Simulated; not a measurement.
Consider Zr9TiO20 (cell with a defect).

Input

```
crystal:
  lattice:
    - [-2.0155992981, -6.0467978943, -5.3802048056]
    - [6.0467978943, -2.0155992981, 5.3802048056]
    - [-6.0467978943, 2.0155992981, 5.3802048056]
  atoms:
    - { symbol: Ti, position: [0.3989386229, 0.5996989612, 0.7989940365], spin: 2.0 }
    - { symbol: Zr, position: [0.2034180389, 0.8006816594, 0.4054197961] }
    - { symbol: Zr, position: [-0.0064380635, -0.0066740709, -0.0028955228] }
    - { symbol: Zr, position: [0.5945456798, 0.4016565576, 0.1955617922] }
    - { symbol: Zr, position: [0.8043719501, 0.2031586132, 0.5980597646] }
    - { symbol: Zr, position: [0.5003165825, 0.2552584858, 0.7487625415] }
    - { symbol: Zr, position: [0.2976303396, 0.4480563602, 0.3532195335] }
    - { symbol: Zr, position: [0.1047958192, 0.6499843357, 0.9506788831] }
    - { symbol: Zr, position: [0.6931221441, 0.0454787391, 0.1434735664] }
    - { symbol: Zr, position: [0.8989724357, 0.8496946292, 0.5490576301] }
    - { symbol: O, position: [0.3989700622, 0.4078667133, 0.6071901453] }
    - { symbol: O, position: [0.2025166652, 0.5995518473, 0.2043404736] }
    - { symbol: O, position: [0.0029115932, 0.7985933016, 0.7992630913] }
    - { symbol: O, position: [0.5954765267, 0.2014692284, 0.995352277] }
    - { symbol: O, position: [0.7949750765, 0.995916781, 0.3939618064] }
    - { symbol: O, position: [0.8044298753, 0.4033712393, 0.7992096275] }
    - { symbol: O, position: [0.5976770317, 0.599483801, 0.4027956197] }
    - { symbol: O, position: [0.3989352158, 0.7915141382, -0.0091740193] }
    - { symbol: O, position: [-0.006503283, 0.1943924546, 0.1972343681] }
    - { symbol: O, position: [0.2002619956, 0.0047707238, 0.6001328737] }
    - { symbol: O, position: [0.4961062291, 0.4613209339, 0.9485761892] }
    - { symbol: O, position: [0.301839313, 0.6521050449, 0.5635386539] }
    - { symbol: O, position: [0.1016679066, 0.849331506, 0.1514545541] }
    - { symbol: O, position: [0.696241602, 0.2493641608, 0.3459453467] }
    - { symbol: O, position: [0.8989859331, 0.0501683815, 0.7495045344] }
    - { symbol: O, position: [0.5017424491, 0.0527590506, 0.5494306081] }
    - { symbol: O, position: [0.296205507, 0.2473289445, 0.1493271597] }
    - { symbol: O, position: [0.111036612, 0.4501389887, 0.7466037193] }
    - { symbol: O, position: [0.6868651199, 0.8351900653, 0.9373936372] }
    - { symbol: O, position: [0.8989858913, 0.6492320048, 0.34859988] }
  host:
    lattice:
      - [-2.0155992981, 2.0155992981, 5.3802048056]
      - [2.0155992981, -2.0155992981, 5.3802048056]
      - [2.0155992981, 2.0155992981, -5.3802048056]
    atoms:
      - { symbol: Zr, position: [0.0, 0.0, 0.0] }
      - { symbol: Zr, position: [0.75, 0.25, 0.5] }
      - { symbol: O, position: [0.7988187034, 0.7988187034, 0.0] }
      - { symbol: O, position: [0.2011812966, 0.2011812966, 0.0] }
      - { symbol: O, position: [0.9511812966, 0.4511812966, 0.5] }
      - { symbol: O, position: [0.5488187034, 0.0488187034, 0.5] }
basis:
  ecutwfc: 420
  xc_grid: 2
kpoints:
  mp_grid: { grid: [2, 2, 2], shift: [0.5, 0.5, 0.5] }
hamiltonian:
  xc: pbe
scf:
  occupations: { method: gaussian, width: 0.01 }
output:
  forces: true
  stress: false
  eigenvalues: true
  populations: true
  charged_corrections:
    defect_position: [0.4, 0.6, 0.8]
    epsilon: [[18.1445, 0.0, 0.0], [0.0, 18.1445, 0.0], [0.0, 0.0, 14.8042]]
  write_density: true
  write_potential: true
  elf: true
  volumetric_format: npy
magnetization:
  spin_polarized: true
relax:
  adjacent_minimum: "off"
  f_tol: 0.025
  max_steps: 45
```

Launched as:

```sh
dft run input.yaml --threads 4 --pin off --max-ram 10240MiB --backend cpu --events-out ev --progress --plain --runs-dir out
```

The program warned that a starting moment wasn't kept; spin-polarised, but the moments vanished.

Theory: DFT PBE, scalar-relativistic, plane waves, PAW.

Q: Predict the valence pseudo-density and electron localisation function between the atoms.

A: Ti–O (1.99 Å): ρ at the midpoint is about 0.65 e/Å³; the ELF peaks at about 0.85 in the valence shell of O, 0.6 Å from its nucleus, and is about 0.20 at the midpoint: no localised pair shows between them.
Zr–O (2.09 Å): ρ at the midpoint is about 0.69 e/Å³; the ELF peaks at about 0.85 in the valence shell of O, 0.6 Å from its nucleus, and drops to about 0.20 between the two atoms: no localised pair shows between them.
Zr–O (2.11 Å): the density is about 0.66 e/Å³ at the midpoint; the ELF peaks at about 0.85 in the valence shell of O, 0.6 Å from its nucleus, and drops to about 0.20 between the two atoms (no localised pair shows between them).

Q: Does the calculation give a band gap?

A: It is gapped, with a Kohn–Sham gap of 3.4 eV on the k-point mesh, an upper bound to the gap of this method.

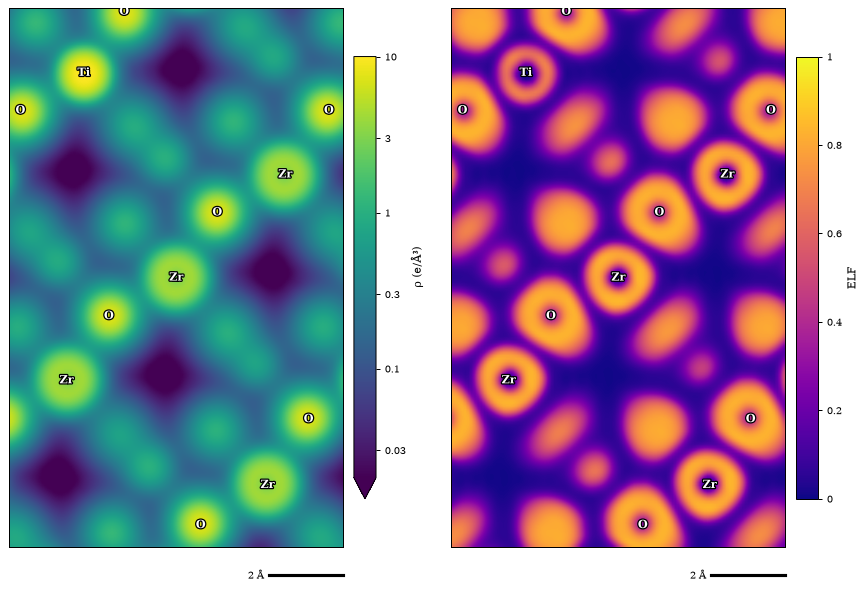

Computed valence pseudo-density and electron localisation function on the (110) plane of the calculation cell, in this order. Atoms just off the plane (Zr, 0.9 Å away and O, 0.7 Å away) can leave unmarked features too.

Timing: the PBE relaxation behind this (30 atoms in its input) took 24 s on 4 threads of Intel Xeon 6975P-C (Granite Rapids), with a peak memory of 1.8 GiB. The machine was shared with other jobs. The program was a development build.
